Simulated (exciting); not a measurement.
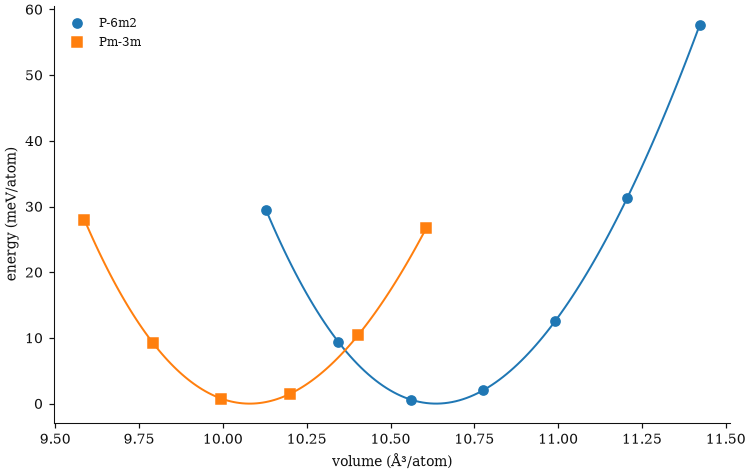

Plotted: energy against volume, with one curve for each structure, for TaN. Each energy curve has its own zero, so the curves don't rank the structures.

Calculation (exciting sodium): all-electron LAPW DFT, no spin polarisation; energies at scaled volumes of the given cell, shape and fractions fixed, counted from the fit's minimum, third-order Birch-Murnaghan fit. Level: PBEsol.

occupations Fermi–Dirac; smearing width 0.05 eV; potentials all electron LAPW+lo, shipped species files.

Settings that differ: P-6m2: k mesh 10×10×9; Pm-3m: k mesh 10×10×10.

Order the curves by fitted equilibrium volume, smallest first.

Answer. Pm-3m 10.080, P-6m2 10.636 Å³/atom.

Order the curves by fitted bulk modulus, smallest first.

Answer. Pm-3m 340.4, P-6m2 359.0 GPa.

Keep in mind: the atomic fractions, and in a volume scan the shape, are frozen while scaling, which makes layered, chain and framework solids too stiff.

Timing: 13 of the runs behind this (PBEsol equation of state; inputs of 2 atoms) took 82 s to 6.3 min of wall time each (median 4.4 min), on one thread of Arm Neoverse V2 or Intel Xeon 6975P-C (Granite Rapids). Launch command: `OMP_NUM_THREADS=1 exciting_smp`. The hosts were shared with other jobs.
